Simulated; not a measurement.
System: LuNiC2.

The calculation's input:

```
crystal:
  lattice:
    - [3.44770319, 0.0, 0.0]
    - [0.0, 2.22836484, 2.95699915]
    - [0.0, -2.22836484, 2.95699915]
  atoms:
    - { symbol: Lu, position: [0.0, 0.99823287, 0.99823287] }
    - { symbol: Ni, position: [0.5, 0.38890523, 0.38890523], spin: 1.0 }
    - { symbol: C, position: [0.5, 0.54479085, 0.85307206] }
    - { symbol: C, position: [0.5, 0.85307206, 0.54479085] }
hamiltonian:
  xc: pbe
  pseudopotentials: { kind: paw }
magnetization:
  spin_polarized: true
kpoints:
  mp_grid: { grid: [8, 8, 8] }
scf:
  occupations: { method: gaussian, width: 0.013 }
output:
  forces: true
  stress: true
  eigenvalues: true
  write_density: true
  write_potential: true
  elf: true
  volumetric_format: npy
```

Command:

```sh
dft run input.yaml --threads 2 --pin off --max-ram 5632MiB --backend cpu --events-out ev --progress --plain --runs-dir out
```

Below, planes, directions and counts refer to the conventional cell (a = 3.45 Å, b = 4.46 Å, c = 5.91 Å, α = 90.00°, β = 90.00°, γ = 90.00°).

Space group Amm2; a cell that goes back to a database of computed crystals (as listed there, or changed since), not necessarily the ambient phase; computed pressure about 4 GPa in this cell; the program warned that a starting moment wasn't kept; spin-polarised, but the moments vanished.

All numbers below come from Kohn-Sham DFT of a periodic cell, PBE, built-in PAW.

Predict the valence pseudo-density and electron localisation function between the atoms.

Answer. C–C (1.37 Å): ρ at the midpoint is about 2.1 e/Å³; the ELF peaks at about 0.90 between the atoms.
Ni–C (1.91 Å): the density is about 0.8 e/Å³ at the midpoint; the ELF peaks at about 0.85 in the valence shell of C, 0.6 Å from its nucleus, and is about 0.30 at the midpoint.
Ni–C (1.96 Å): the density is about 0.73 e/Å³ at the midpoint; the ELF peaks at about 0.70 in the valence shell of C, 0.6 Å from its nucleus, and is about 0.30 at the midpoint.

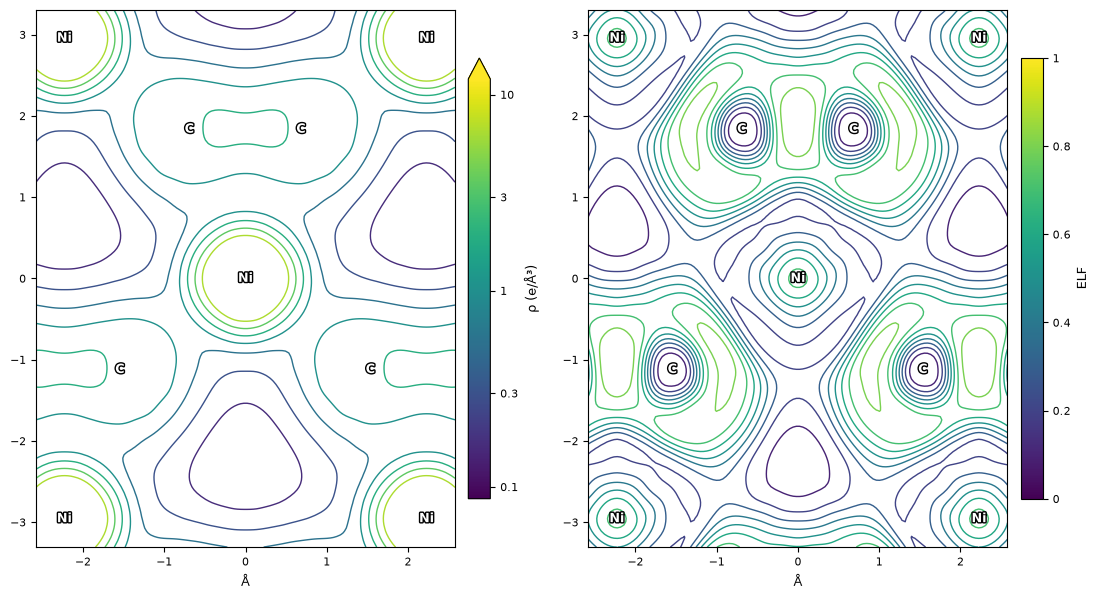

Computed valence pseudo-density and electron localisation function on the (100) plane of the conventional cell, in this order. 

Timing: the PBE single point behind this (4 atoms in its input) took 10 s on 2 threads of AMD EPYC 9R45 (Zen 5), with a peak memory of 0.62 GiB. The host was shared, and the program was a development build.
